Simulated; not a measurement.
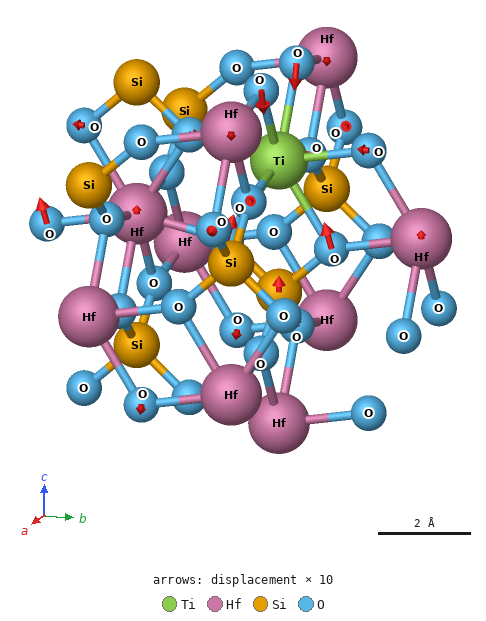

This is a relaxation of a defect cell of composition Hf5TiSi6O24. The starting structure is drawn; red arrows show the displacements, 10 times their true length.

A ball-and-stick model of the atoms within 5.0 Å of the atom that moves most (axes of the conventional cell (2 times the calculation's cell)), seen slightly off an axis. Lengths and directions refer to the drawn axes.

Level of theory: DFT PBEsol, scalar-relativistic, plane waves, PAW. (plane-wave cutoff 420 eV; k-point mesh 2 × 2 × 2; occupations gaussian; smearing width 0.02 eV; no spin polarisation; atoms relaxed in a fixed cell; force threshold 0.03 eV/Å; at most 40 steps)

Describe the change and its energy.

The largest moves, 0.062 Å, are those of O atoms. By element the largest moves are O 0.062 Å, Si 0.037 Å, Hf 0.020 Å. Ti stays in place. The lattice vectors keep their values. Among the contacts that change: O–Ti 2.254 → 2.195 Å, O–Ti 2.114 → 2.087 Å, O–Si 1.630 → 1.645 Å, Hf–O 2.254 → 2.266 Å. Bond angles that change, for instance: Hf–O–Si 149.3° → 147.2°. Over 4 geometry steps the energy falls by 0.142 eV per cell of the calculation. The largest force component goes from 1.1 to 0.0057 eV/Å. The run took 20 s on 8 threads of Arm Neoverse V2, on a shared host, peak memory 1.6 GiB.

Limits of the set-up: the periodic images lie only 6.6 Å apart, so the values are limited by the cell's size.
